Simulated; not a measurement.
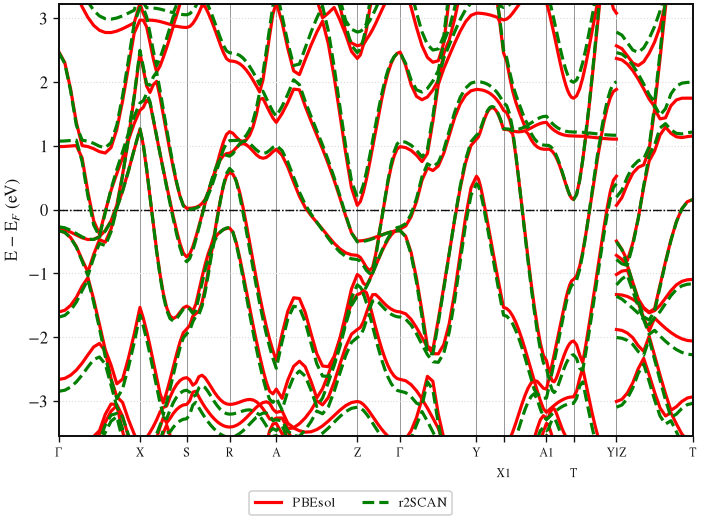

Band structures of TaRu, space group Cmmm (No. 65), 2 atoms in the primitive cell (a = 2.87 Å, b = 2.87 Å, c = 4.16 Å, α = 90.00°, β = 90.00°, γ = 109.53°), by two methods on the same cell. Each is counted from its own Fermi level.

Q: What changes from one method to the other?

A: Both give a metal. Levels within 1 eV of the Fermi level in either run differ by 0.05 eV on average and by 0.13 eV at most (at Z). Filled levels 1 to 5 eV under it lie 0.16 eV deeper on average in r2SCAN than in PBEsol.

Settings. PBEsol: built-in PAW, no spin polarisation, no spin-orbit coupling, 10×10×7 k mesh, 420 eV cutoff, Fermi-Dirac smearing of 0.05 eV. r2SCAN: built-in PAW, no spin polarisation, no spin-orbit coupling, 10×10×7 k mesh, 500 eV cutoff, Fermi-Dirac smearing of 0.05 eV.

In reduced coordinates of the cell that was run, X is (0.375, 0.375, 0), S is (0, 0.5, 0), R is (0, 0.5, 0.5), A is (0.375, 0.375, 0.5), Z is (0, 0, 0.5), Y is (−0.5, 0.5, 0), X1 is (−0.375, 0.625, 0), A1 is (−0.375, 0.625, 0.5) and T is (−0.5, 0.5, 0.5). Bands are joined in order of energy. The cell is at −9 GPa in PBEsol and −5 GPa in r2SCAN. Spin-orbit coupling is left out, which matters for Ta. The PAW data sets were made with another functional. The cell comes from a database of computed structures, and whether it is the stable form of this composition wasn't checked.

Wall time of the runs with 2 atoms in the input: PBEsol band structure, 4.1 s; r2SCAN band structure, 10 s. They ran on 2 threads of Arm Neoverse V1. Launch command: `dft run input.yaml --threads 2 --pin off --max-ram 5632MiB --backend cpu --events-out ev --progress --plain --runs-dir out`. The times give a sense of scale, and aren't a controlled comparison. The hosts were shared, and the program was a development build.
